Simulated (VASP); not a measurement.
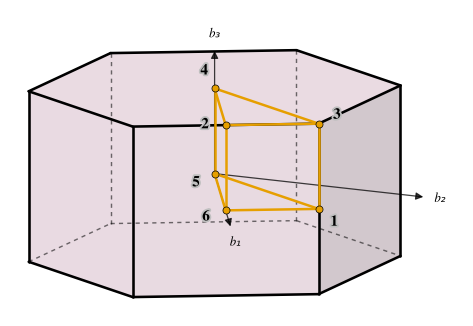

The first Brillouin zone of a primitive hexagonal lattice (hP; extended symbol hP2) is drawn with its special points numbered. Crystal: HoCuSe2, a cell listed in the Materials Project, as set up for an electronic-structure calculation. The drawing is computed from the coordinates (standard cell, symmetry found to 0.002 Å).

a = 3.968 Å, b = 3.968 Å, c = 6.334 Å, α = 90.00°, β = 90.00°, γ = 120.00°.

Labels and path follow the convention of Hinuma et al. (2017), as computed by seekpath; the arrows show the directions of the reciprocal primitive vectors b₁, b₂, b₃, in which coordinates are given.

**Give the label and coordinates of each numbered point.**

| no. | label | coordinates |
| --- | --- | --- |
| 1 | K | (1/3, 1/3, 0) |
| 2 | L | (1/2, 0, 1/2) |
| 3 | H | (1/3, 1/3, 1/2) |
| 4 | A | (0, 0, 1/2) |
| 5 | Γ | (0, 0, 0) |
| 6 | M | (1/2, 0, 0) |

Run time: the PBE single point behind this (4 atoms in its input) took 13 min of wall time on one MPI rank of AMD EPYC 9R45 (Zen 5). Command: `mpirun -np 1 vasp_std > vasp.out`. The host was shared, so the time is rough.
